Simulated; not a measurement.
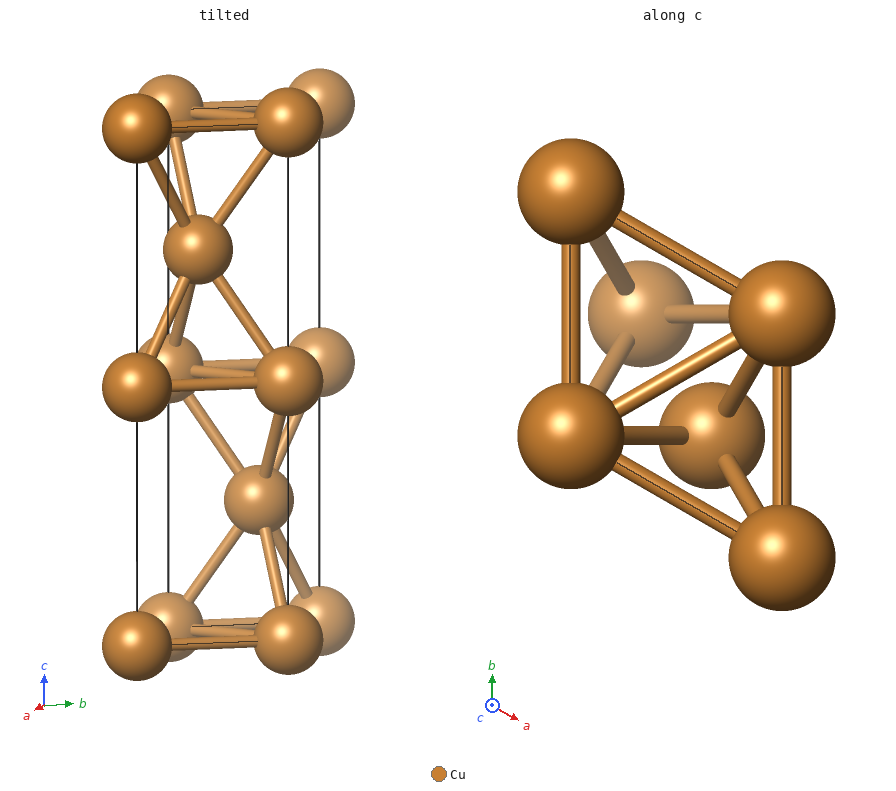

The figure gives a ball-and-stick picture of the atoms, viewed slightly off an axis and along the c axis. The edges of the conventional unit cell are marked.

Cu, double hexagonal close-packed (α-La type), space group P6_3/mmc (No. 194), a = 2.567 Å, b = 2.567 Å, c = 8.387 Å, α = 90.00°, β = 90.00°, γ = 120.00°. It goes back to a structure listed in the Materials Project. Earlier steps of the study may have refined or changed the cell and positions. The program was used for an electronic-structure calculation on it.

This one geometry was computed with an electronic-structure code (DFT, plane waves, PAW) at three levels of theory: r2SCAN, PBE and LDA.

Which level gives the highest pressure at this volume, and what does that say about its equilibrium volume?

Answer. Highest: PBE (0.0 GPa), which points to the largest equilibrium volume. Lowest, with the smallest volume: LDA (-14.0 GPa). Levels within 0.5 GPa of each other can't be told apart.

How does the band gap change with the level of theory?

Answer. All levels give a metal.

Collect the results in a table.

Answer.
| level | cutoff (eV) | k-mesh of the run's cell | gap (eV) | pressure (GPa) |
| --- | --- | --- | --- | --- |
| r2SCAN | 500 | 18×18×6 | metal | -6.4 |
| PBE | 420 | 18×18×6 | metal | 0.0 |
| LDA | 420 | 18×18×6 | metal | -14.0 |

Gaps are taken on the k-mesh, the band path or extra points of each run.

Wall times with 4 atoms in the input: PBE single point, 80 s; LDA single point, 81 s; r2SCAN single point, 2.3 min. They ran on one thread of Arm Neoverse V1. Launch command: `dft run input.yaml --threads 1 --pin off --max-ram 2560MiB --backend cpu --events-out ev --progress --plain --runs-dir out`. Each time covers all that its run computed. The hosts were shared, so the times are rough. The program was a development build.
